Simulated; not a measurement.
**Single-point calculation, with input and output: Ti16O33 (part 1 of 3)**

- system: Ti16O33 (defect cell, 49 atoms in the cell)
- method: DFT PBE, scalar-relativistic, plane waves, PAW, spin-polarised

The structure derives from a Materials Project entry.

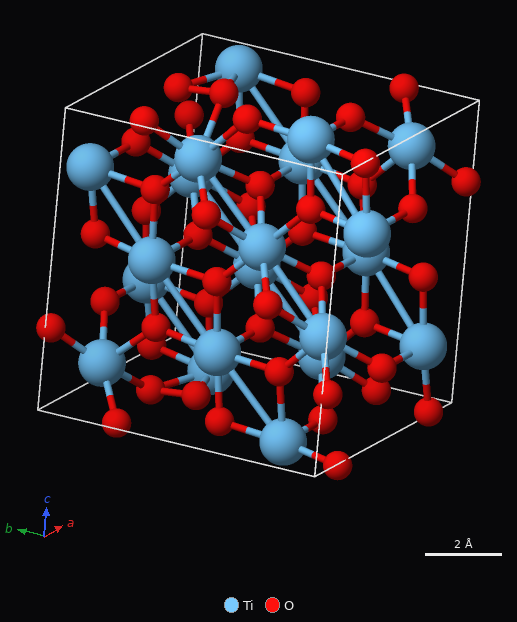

The input geometry (ball-and-stick view of the cell of the calculation, seen at an oblique angle). An atom can appear more than once, as a periodic image.

Summary:

- outcome: converged
- electrons treated: 390
- free energy: −58781.3564 eV
- Fermi energy: 9.840 eV
- gap on the k-point mesh: 2.02 eV
- net moment of the cell: 0.00 μB
- integrated absolute moment: 0.00 μB
- largest force (length of the vector): 0.046 eV/Å
- hardware: 4 threads of Arm Neoverse V2, 24 GiB of memory available, shared host
- wall time: 3.6 min (CPU time 14 min)
- peak memory: 3.4 GiB

Notes:

The program warns: starting moments were lost or changed.

Input file:
```yaml
crystal:
  lattice:
    - [0.0, 0.0, 6.574804]
    - [5.94632, -6.574738, 0.0]
    - [5.94632, 6.574738, 0.0]
  atoms:
    - { symbol: Ti, position: [0.7432839834, 0.6149982344, 0.3807250367] }
    - { symbol: Ti, position: [0.2341301652, 0.6225701847, 0.8574100153], spin: 0.2 }
    - { symbol: Ti, position: [0.2584454177, 0.134551695, 0.3698774265] }
    - { symbol: Ti, position: [0.7627235289, 0.1156523723, 0.8812784698] }
    - { symbol: Ti, position: [0.2156804588, 0.8873093019, 0.1276652146] }
    - { symbol: Ti, position: [0.7308288992, 0.8677028926, 0.6304510914] }
    - { symbol: Ti, position: [0.7729570547, 0.3698497081, 0.1271628783] }
    - { symbol: Ti, position: [0.2619486402, 0.3805400387, 0.6114393469] }
    - { symbol: Ti, position: [0.7329422394, -0.0042919675, 0.2526909492] }
    - { symbol: Ti, position: [0.2417145415, 0.0045358952, 0.7437503039] }
    - { symbol: Ti, position: [0.2602497428, 0.5040353444, 0.236697257] }
    - { symbol: Ti, position: [0.746793377, 0.4896385169, 0.7544145235] }
    - { symbol: Ti, position: [0.2707679566, 0.2472657699, -0.0056686763] }
    - { symbol: Ti, position: [0.7651951029, 0.242619775, 0.500893003] }
    - { symbol: Ti, position: [0.7468041748, 0.7437537188, 0.0023608167] }
    - { symbol: Ti, position: [0.2307200227, 0.7519784936, 0.4938750581] }
    - { symbol: O, position: [0.0525962856, 1.0044049137, 0.2579612568] }
    - { symbol: O, position: [0.5545672358, 0.9951505075, 0.7523152547] }
    - { symbol: O, position: [0.5568422789, 0.4971119092, 0.2457731122] }
    - { symbol: O, position: [0.0593583279, 0.4947843374, 0.7423192542] }
    - { symbol: O, position: [0.7472971264, 0.0248062603, 0.4715730105] }
    - { symbol: O, position: [0.2320356006, 0.0292468285, 0.9735683787] }
    - { symbol: O, position: [0.2533582742, 0.5252334344, 0.4675285994] }
    - { symbol: O, position: [0.7789820015, 0.5147539233, 0.9662032008], spin: 0.2 }
    - { symbol: O, position: [0.0602478717, 0.7450445745, -0.0015660821] }
    - { symbol: O, position: [0.5553380666, 0.7462174733, 0.4981262747] }
    - { symbol: O, position: [0.5570306303, 0.2458767747, -0.0019598321] }
    - { symbol: O, position: [0.0576235376, 0.2478064519, 0.4994745449] }
    - { symbol: O, position: [0.7515038155, 0.2192490016, 0.2771670867] }
    - { symbol: O, position: [0.2527988305, 0.2170173203, 0.7750878973] }
    - { symbol: O, position: [0.2476346902, 0.7229787572, 0.2741225868] }
    - { symbol: O, position: [0.7484189762, 0.717480117, 0.7774217726] }
    - { symbol: O, position: [0.2552589014, 0.2767946286, 0.2235858151] }
    - { symbol: O, position: [0.7543736684, 0.2736669499, 0.7202316801] }
    - { symbol: O, position: [0.7499068024, 0.7763993077, 0.2198510858] }
    - { symbol: O, position: [0.2481327698, 0.7709774938, 0.7192039703] }
    - { symbol: O, position: [0.2311604299, 0.4602007718, 0.0248022627] }
    - { symbol: O, position: [0.751321877, 0.4684980355, 0.5248204674] }
    - { symbol: O, position: [0.7741039591, 0.9749935739, 0.0303694669] }
    - { symbol: O, position: [0.2513101619, 0.9690419674, 0.5282515135] }
    - { symbol: O, position: [0.9443362958, 0.7468320971, 0.4977150319] }
    - { symbol: O, position: [0.4612594076, 0.8199525638, 0.9935337316], spin: 0.2 }
    - { symbol: O, position: [0.4480597652, 0.2476567588, 0.4993116196] }
    - { symbol: O, position: [0.9446002588, 0.2445898106, 0.9997398027] }
    - { symbol: O, position: [0.9464201405, 0.4979590555, 0.2514903374] }
    - { symbol: O, position: [0.4469632982, 0.4927307661, 0.7451858229], spin: 0.2 }
    - { symbol: O, position: [0.4411576996, 0.0005544199, 0.250991556] }
    - { symbol: O, position: [0.9440728363, -0.0049739362, 0.7452980885] }
    - { symbol: O, position: [0.466550583, 0.6599208863, 1.0086947609], spin: 0.2 }
magnetization:
  spin_polarized: true
basis:
  ecutwfc: 420
  fft_grid_basis: typed
kpoints:
  mp_grid: { grid: [2, 2, 2] }
hamiltonian:
  xc: pbe
  pseudopotentials: { kind: paw }
scf:
  occupations: { method: gaussian, width: 0.05 }
output:
  forces: true
  stress: false
  eigenvalues: true
  bader: true
  write_density: true
  volumetric_format: npy
  populations: true
```

Run as:
```bash
dft run input.yaml --threads 4 --pin off --max-ram 10240MiB --backend cpu --events-out ev --progress --plain --runs-dir out
```

What the program printed:
```
Engine: dft, aarch64-unknown-linux-gnu
Pseudopotentials: kind: paw
Pseudopotential: Ti, paw, valence charge 12, recommended cutoff 420 eV (normal), Ti.paw
Pseudopotential: O, paw, valence charge 6, recommended cutoff 420 eV (normal), O.paw
Functional definition: PBE
  parameter kappa = 0.804
  parameter beta = 0.06672455060314922
  exchange = pbe_x(kappa = kappa, mu = beta*pi^2/3)
  correlation = pbe_c(beta = beta)
Crystal: 49 atoms, lattice volume = 514.090 Å³
Basis set: ecut = 420 eV, 10071 PW (Γ), exchange–correlation on 90×120×120 points (8 copies of the dense FFT grid, shifted against one another)
Bands: 245, of which v1, the nominal top of the filled ones, is band 195 counted from 1 (194 counted from 0)
Symmetry: 1 space group operations
Space group: P1 (ITA 1), of the structure as read, at distance tolerance 8.0e-5 Å
Magnetic group: BNS 1.1 (UNI 1), of the structure as read, at distance tolerance 8.0e-5 Å
k-points: 8
Non-local potential: Ti, projectors of the file, l = 0: 3, l = 1: 2, l = 2: 3, l = 3: 1
Non-local potential: O, projectors of the file, l = 0: 2, l = 1: 2, l = 2: 1
PAW form: soft (Blöchl's): semilocal exchange-correlation on the pseudo side does not see the compensation charge
PAW one-centre angular grid: Ti, 590 points (default); XC on 64 Gauss nodes
PAW one-centre angular grid: O, 110 points (default); XC on 64 Gauss nodes
Initial density: superposition of atomic densities (chi_scale 0.1, normalization cell, long waves kept (reshape's long-wave potential 0.21 eV rms))
Starting moments: Σ|m| = 1 μB on 5 of 49 sites
Initial wavefunctions: pseudopotential atomic-orbital guess
Functional: x = pbe(κ = 0.804, μ = 0.2195149727645171), c = pbe(β = 0.06672455060314922)
SCF iter   1: F=—  HF=-58784.297700 eV  |F-HF|=—  |Δ(HF+E_count)|=         —  Δρ=4.04e-2 (↑3.96e-2 ↓4.04e-2)  dr2=5.21e1  dr2_m=1.30e-1  M=0.553 μB ∫|m|=0.831 μB  β_m=0.30  ethr=3.10e-3  ⟨swp⟩=4.6  Hψ=14441  notcnv=0  defer=16
Mixer restart at iter 1: flushing history
preconditioner: auto → Kerker (q_TF=auto, 2.606 Å⁻¹)  [metal: Δε(μ)=0.037 eV  Ē_g=9.621 eV  σ=0.050 eV  W_gap=0.38  n_scr=156 (ndim 8)  ℏωp=26.5 eV  f_vac=0.000  D(μ)=19.69/eV (n_scr^D=164)]
spin=Collinear: Kerker preconditioning applied to the charge; magnetization (m = ρ↑ − ρ↓) channel mixes plain (no charge-response kernel on spin).
SCF iter   2: F=—  HF=-58778.702593 eV  |F-HF|=—  |Δ(HF+E_count)|=    5.60e0  Δρ=2.47e-2 (↑2.47e-2 ↓2.38e-2)  dr2=1.94e1  dr2_m=5.28e-2  M=0.153 μB ∫|m|=0.462 μB  β_m=0.47  ethr=3.10e-3  ⟨swp⟩=2.0  Hψ=6775  notcnv=0  defer=633
SCF iter   3: F=—  HF=-58779.545432 eV  |F-HF|=—  |Δ(HF+E_count)|=   8.43e-1  Δρ=1.47e-2 (↑1.27e-2 ↓1.47e-2)  dr2=4.08e0  dr2_m=3.43e-2  M=0.000 μB ∫|m|=0.123 μB  β_m=0.60  ethr=3.10e-3  ⟨swp⟩=2.0  Hψ=6792  notcnv=0  defer=616
SCF iter   4: F=—  HF=-58781.354118 eV  |F-HF|=—  |Δ(HF+E_count)|=    1.81e0  Δρ=7.20e-3 (↑7.13e-3 ↓7.20e-3)  dr2=1.19e0  dr2_m=1.08e-3  M=0.000 μB ∫|m|=0.040 μB  β_m=0.59  ethr=1.05e-3  ⟨swp⟩=2.0  Hψ=6712  notcnv=0  defer=696
SCF iter   5: F=—  HF=-58781.284079 eV  |F-HF|=—  |Δ(HF+E_count)|=   7.00e-2  Δρ=2.78e-3 (↑2.76e-3 ↓2.78e-3)  dr2=1.98e-1  dr2_m=3.23e-4  M=0.000 μB ∫|m|=0.011 μB  β_m=0.69  ethr=3.06e-4  ⟨swp⟩=2.0  Hψ=5864  notcnv=0  defer=696
SCF iter   6: F=—  HF=-58781.332548 eV  |F-HF|=—  |Δ(HF+E_count)|=   4.85e-2  Δρ=1.59e-3 (↑1.50e-3 ↓1.59e-3)  dr2=8.64e-2  dr2_m=1.78e-4  M=0.000 μB ∫|m|=0.006 μB  β_m=0.75  ethr=5.07e-5  ⟨swp⟩=2.0  Hψ=5418  notcnv=0  defer=696
SCF iter   7: F=—  HF=-58781.359687 eV  |F-HF|=—  |Δ(HF+E_count)|=   2.71e-2  Δρ=8.01e-4 (↑7.59e-4 ↓8.01e-4)  dr2=2.91e-2  dr2_m=4.99e-5  M=0.000 μB ∫|m|=0.005 μB  β_m=0.81  ethr=2.22e-5  ⟨swp⟩=2.0  Hψ=5627  notcnv=0  defer=696
SCF iter   8: F=—  HF=-58781.360734 eV  |F-HF|=—  |Δ(HF+E_count)|=   1.05e-3  Δρ=5.81e-4 (↑5.52e-4 ↓5.81e-4)  dr2=1.45e-2  dr2_m=1.73e-5  M=0.000 μB ∫|m|=0.003 μB  β_m=0.80  ethr=7.46e-6  ⟨swp⟩=2.3  Hψ=6689  notcnv=0  defer=696
SCF iter   9: F=—  HF=-58781.359639 eV  |F-HF|=—  |Δ(HF+E_count)|=   1.09e-3  Δρ=2.52e-4 (↑2.43e-4 ↓2.52e-4)  dr2=4.04e-3  dr2_m=2.78e-6  M=0.000 μB ∫|m|=0.001 μB  β_m=0.80  ethr=3.72e-6  ⟨swp⟩=2.1  Hψ=5583  notcnv=0  defer=690
SCF iter  10: F=—  HF=-58781.359223 eV  |F-HF|=—  |Δ(HF+E_count)|=   4.16e-4  Δρ=1.46e-4 (↑1.46e-4 ↓1.45e-4)  dr2=1.36e-3  dr2_m=2.21e-7  M=0.000 μB ∫|m|=0.001 μB  β_m=0.84  ethr=1.04e-6  ⟨swp⟩=2.0  Hψ=5491  notcnv=0  defer=690
SCF iter  11: F=—  HF=-58781.359124 eV  |F-HF|=—  |Δ(HF+E_count)|=   9.95e-5  Δρ=9.32e-5 (↑9.31e-5 ↓9.32e-5)  dr2=3.46e-4  dr2_m=3.25e-8  M=0.000 μB ∫|m|=0.000 μB  β_m=0.85  ethr=3.49e-7  ⟨swp⟩=2.0  Hψ=5328  notcnv=0  defer=694
SCF iter  12: F=—  HF=-58781.359124 eV  |F-HF|=—  |Δ(HF+E_count)|=   7.12e-7  Δρ=7.85e-5 (↑7.85e-5 ↓7.80e-5)  dr2=1.44e-4  dr2_m=8.83e-9  M=0.000 μB ∫|m|=0.000 μB  β_m=0.73  ethr=8.86e-8  ⟨swp⟩=2.0  Hψ=5962  notcnv=0  defer=694
SCF iter  13: F=—  HF=-58781.359112 eV  |F-HF|=—  |Δ(HF+E_count)|=   1.23e-5  Δρ=3.05e-5 (↑3.05e-5 ↓3.04e-5)  dr2=2.54e-5  dr2_m=8.81e-9  M=0.000 μB ∫|m|=0.000 μB  β_m=0.83  ethr=3.70e-8  ⟨swp⟩=2.0  Hψ=5848  notcnv=0  defer=694
SCF iter  14: F=—  HF=-58781.356427 eV  |F-HF|=—  |Δ(HF+E_count)|=   2.69e-3  Δρ=2.71e-5 (↑2.71e-5 ↓2.70e-5)  dr2=1.19e-5  dr2_m=4.50e-10  M=0.000 μB ∫|m|=0.000 μB  β_m=0.73  ethr=6.51e-9  ⟨swp⟩=2.0  Hψ=7040  notcnv=0  defer=694
SCF iter  15: F=—  HF=-58781.356427 eV  |F-HF|=—  |Δ(HF+E_count)|=   4.26e-9  Δρ=1.11e-5 (↑1.11e-5 ↓1.11e-5)  dr2=1.90e-6  dr2_m=1.99e-10  M=0.000 μB ∫|m|=0.000 μB  β_m=0.86  ethr=3.06e-9  ⟨swp⟩=2.0  Hψ=5402  notcnv=0  defer=694
SCF iter  16: F=—  HF=-58781.356428 eV  |F-HF|=—  |Δ(HF+E_count)|=   6.97e-7  Δρ=6.28e-6 (↑6.28e-6 ↓6.27e-6)  dr2=9.76e-7  dr2_m=6.98e-11  M=0.000 μB ∫|m|=0.000 μB  β_m=0.81  ethr=4.88e-10  ⟨swp⟩=2.0  Hψ=5967  notcnv=0  defer=694
SCF iter  17: F=—  HF=-58781.356428 eV  |F-HF|=—  |Δ(HF+E_count)|=   4.98e-8  Δρ=2.88e-6 (↑2.88e-6 ↓2.85e-6)  dr2=2.44e-7  dr2_m=1.92e-11  M=0.000 μB ∫|m|=0.000 μB  β_m=0.79  ethr=2.50e-10  ⟨swp⟩=2.0  Hψ=5608  notcnv=0  defer=694
SCF iter  18: F=-58781.356427 eV  HF=-58781.356428 eV  |F-HF|=6.12e-8  |Δ(HF+E_count)|=   1.87e-8  Δρ=1.28e-6 (↑1.28e-6 ↓1.28e-6)  dr2=8.85e-8  dr2_m=3.23e-12  M=0.000 μB ∫|m|=0.000 μB  ethr=2.56e-11  ⟨swp⟩=11.1  Hψ=16815  notcnv=0
SCF 1 converged in 18 iterations: F = -58781.356427 eV  dr2 = 8.85e-8
  greatest PAW one-centre occupation: 0.999 electrons in one spin orbital (limit 2), on the Ti atom at site 2 (counted from 0), in its partial waves of l = 0
```

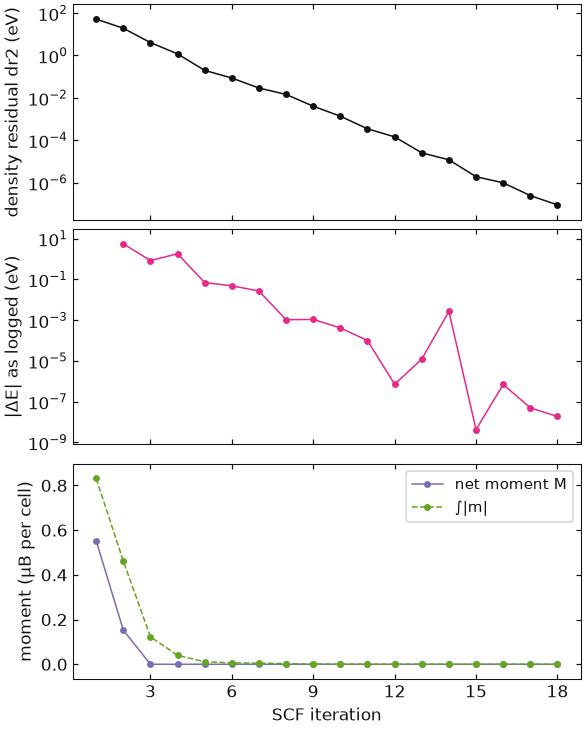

Convergence of the self-consistent field: density residual dr2, size of the energy change and magnetic moment against the SCF iteration. The residual falls at every step. The net moment goes from 0.6 to 0.0 μB per cell, and ∫|m| falls to zero.

```
WARN: the starting moments were not kept: the SCF closed with an absolute magnetisation of 3.3e-6 μB, where they sum to 1 μB in size (5 sites). That is at most 0.1 of that sum. Measured as dr2_m measures the in/out step, that magnetisation stands 7.1e-13 eV from none, at or under the dr2_threshold of 1.0e-7 eV: it is no larger than a step whose dr2_m would equal this threshold. The system may hold no moment; this SCF shows only that its start led to no more than that. To try another start: raise the starting moments (crystal.atoms[].spin, magnetization.per_species, magnetization.initial_magnetization, or on a non-collinear deck that types none of these the spinor_matrix: blocks that start its atoms; where the total moment is fixed, keep their sum and leave initial_magnetization as it is; typed ones take the place of any that the run laid by itself, positive ones on a crystal's lanthanoids without a Hubbard term where scf.initial_density.shell_occupations: [] is typed) or, if the notice of its spin-set hold's release reads "site moments contracting" or "site moments show no strong build", lengthen the hold (scf.mixing.spin_hold: { on: { confirm: 4 } }). Each may lead to a state that holds a moment. A second SCF, from the converged charge density, with the starting moments and any scf.initial_density.shell_occupations laid on it anew, would have followed, and was not run: the deck does not ask for one (magnetization.retry_lost_moments is false, the default). To let it run, set magnetization.retry_lost_moments: true and run the deck again, where that key's refused combinations let it; where memory then withholds it, that run's warning says so.
SCF converged after 18 iterations
Magnetization: 0.0000 μB (195.0000 up, 195.0000 down)
Absolute magnetization: 0.0000 μB (∫|ρ↑−ρ↓|, with the PAW one-centre terms)
Spin contamination: 0.0000 ħ² per cell (⟨S²⟩ above its minimum at these occupations)
```
